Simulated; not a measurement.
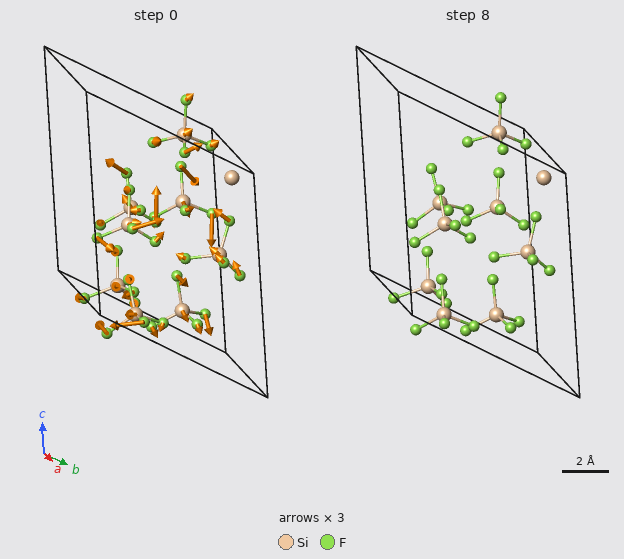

The structure of a defect cell of composition Si9F32 (cell charge +1) before (left) and after (right) a relaxation, at one scale. The orange arrows give the displacements, 3 times their true length.

The picture is a ball-and-stick view of the cell of the calculation (origin shifted), seen slightly off an axis.

Case: Si interstitial, charge +1, atoms relaxed at the host's cell.

Method: DFT PBE, scalar-relativistic, plane waves, PAW. Set-up: plane-wave cutoff 420 eV; k-point mesh 2 × 2 × 2; occupations gaussian; smearing width 0.01 eV; mesh shifted by (0.5, 0.5, 0.5); collinear spin; atoms relaxed in a fixed cell; force threshold 0.025 eV/Å; at most 45 steps.

> Describe what moved and what it gained.

The largest moves, 0.55 Å, are those of F atoms. By element the largest moves are F 0.55 Å, Si 0.26 Å. The lattice vectors keep their values. Near-neighbour distances that change, for instance: F–Si 1.590 → 1.614 Å, F–Si 1.576 → 1.584 Å. Bond angles that change, for instance: F–Si–F 110.1° → 106.5°. The energy falls by 0.386 eV per cell of the calculation in 8 geometry steps. The largest force component goes from 1.1 to 0.016 eV/Å.

Limits of the set-up: the cell is charged, on a uniform background, and energies carry no finite-size correction.

The PBE relaxation behind this (41 atoms in its input) took 3.4 min (wall time) on 4 threads of Intel Xeon Platinum 8488C (Sapphire Rapids), with a peak memory of 2.9 GiB. Command: `dft run input.yaml --threads 4 --pin off --max-ram 6144MiB --backend cpu --events-out ev --progress --plain --runs-dir out`. The machine was shared with other jobs. The program was a development build.
